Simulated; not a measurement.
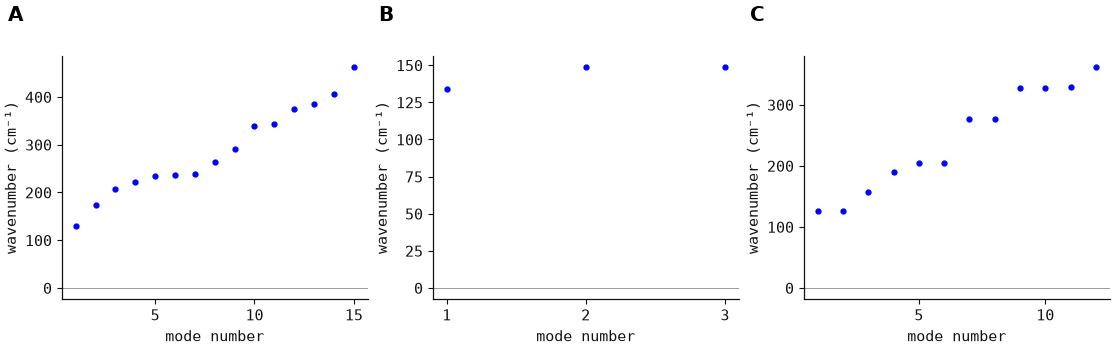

Each panel shows the zone-centre optical phonon frequencies (the three acoustic modes are left out) for one of these solids: Al₂Ru, Fddd (No. 70), 13.7 Å³/atom; Al₃Cu₂, P-3m1 (No. 164), 14.1 Å³/atom; NbRu, P4/mmm (No. 123), 15.5 Å³/atom.

Computed with an electronic-structure code: harmonic phonon frequencies at the zone centre with atoms at rest in the given cell, without the long-range term of polar modes, the three translations left out, imaginary frequencies are negative; plane waves with PAW datasets, Γ-centred k mesh. Level: LDA, no spin polarisation.

### Match the panels to the solids.

A is Al₂Ru (modes from 129.1 to 462.7 cm⁻¹); B is NbRu (modes from 133.9 to 148.8 cm⁻¹); C is Al₃Cu₂ (modes from 126.5 to 361.9 cm⁻¹).

For Al₂Ru, limits of the calculation: a crossing between the sampled k points may be missed.

For Al₃Cu₂, limits of the calculation: metal sensitive to the k mesh.

For NbRu, limits of the calculation: metal sensitive to the k mesh.

Time and hardware: 3 timed runs behind this (LDA phonon) needed 1.9 to 5 min of wall time each, on 1 to 2 threads of Arm Neoverse V1 or virtual AMD Turin (Zen 5). The hosts were shared, and the program was a development build.
